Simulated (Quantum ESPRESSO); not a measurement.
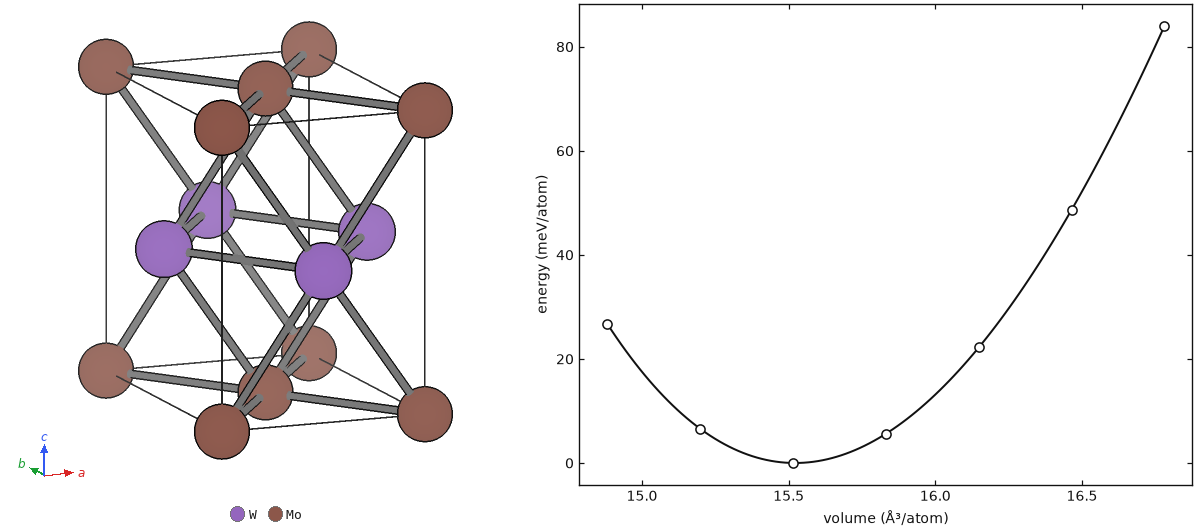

The picture above shows the energy against volume for MoW, space group Cmmm (No. 65). The conventional cell is drawn beside the plot.

The given structure:
```cif
data_structure
_symmetry_space_group_name_H-M 'P 1'
_symmetry_Int_Tables_number 1
_cell_length_a 2.7361
_cell_length_b 2.7361
_cell_length_c 4.4866
_cell_angle_alpha 90.000
_cell_angle_beta 90.000
_cell_angle_gamma 109.492
_cell_volume 31.66
loop_
_atom_site_label
_atom_site_type_symbol
_atom_site_fract_x
_atom_site_fract_y
_atom_site_fract_z
_atom_site_occupancy
W1 W 0.50000 0.50000 0.50000 1
Mo1 Mo 0.00000 0.00000 0.00000 1
```

Computed with Quantum ESPRESSO 7.5: plane-wave DFT, no spin polarisation; energies at scaled volumes of the given cell, shape and fractions fixed, counted from the fit's minimum, third-order Birch-Murnaghan fit. Level: PBEsol.

```json
{"setting": "k mesh", "value": "10×10×6"}
{"setting": "occupations", "value": "Fermi–Dirac"}
{"setting": "smearing width", "value": "0.05 eV"}
{"setting": "potentials", "value": "GBRV 1.5 PBEsol"}
{"setting": "wave cutoff", "value": "761.9 eV"}
{"setting": "density cutoff", "value": "6095 eV"}
```

From this curve and the settings, what does the calculation give for the pressure at the same points?

The pressure falls from 13.81 GPa at volume 14.88 Å³/atom to −20.01 GPa at 16.78 Å³/atom, and changes sign near 15.52 Å³/atom.

| volume (Å³/atom) | pressure (GPa) |
| --- | --- |
| 14.88 | 13.81 |
| 15.20 | 6.60 |
| 15.51 | 0.10 |
| 15.83 | −5.75 |
| 16.15 | −11.02 |
| 16.46 | −15.76 |
| 16.78 | −20.01 |

Note: the atomic fractions, and in a volume scan the shape, are frozen while scaling, which makes layered, chain and framework solids too stiff.

Cost: the PBEsol equation of state behind this (2 atoms in its input) needed 6 min of wall time on 2 MPI ranks of Intel Xeon Platinum 8259CL (Skylake/Cascade Lake). Command: `OMP_NUM_THREADS=1 mpirun -n 2 pw.x -nk 2 -in pw.in > pw.out`. The host was shared with other jobs, which can slow a run.
